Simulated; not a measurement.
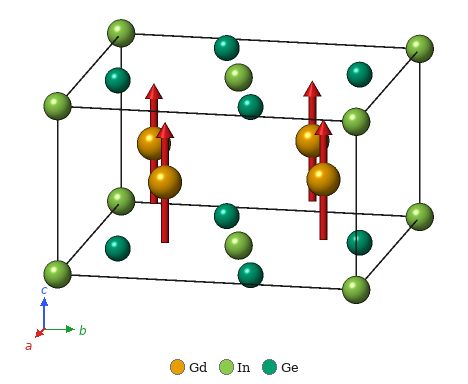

Spheres-only drawing of the structure, looking slightly off an axis. The parallelepiped is the simulation cell. Arrows are the site magnetic moments above 0.25 μB; longer means larger, and red and blue are up and down (without spin-orbit coupling the axis itself is arbitrary).

This is the state reached for Gd₂InGe₂. Electronic-structure method: DFT PBE, scalar-relativistic, plane waves, PAW. Parameters: 420 eV cutoff, k-points on a 4×4×6 grid, Gaussian smearing of 0.05 eV, collinear spins.

### What do the arrows say about the order?

Ferromagnetic (within this cell). Site moments: 4 Gd +6.9 μB. The net spin moment of the whole cell is 27.8 μB.

The initial geometry was a structure based on an entry of the Crystallography Open Database. It was relaxed at fixed volume with the program, DFT PBE, scalar-relativistic, plane waves, PAW.

Time and hardware: the PBE fixed-volume relaxation behind this (10 atoms in its input) took 2.2 min of wall time on 4 threads of AMD EPYC 7R43 (Zen 3), with a peak memory of 1.6 GiB. The host was shared, so the time is rough. The program was a development build.
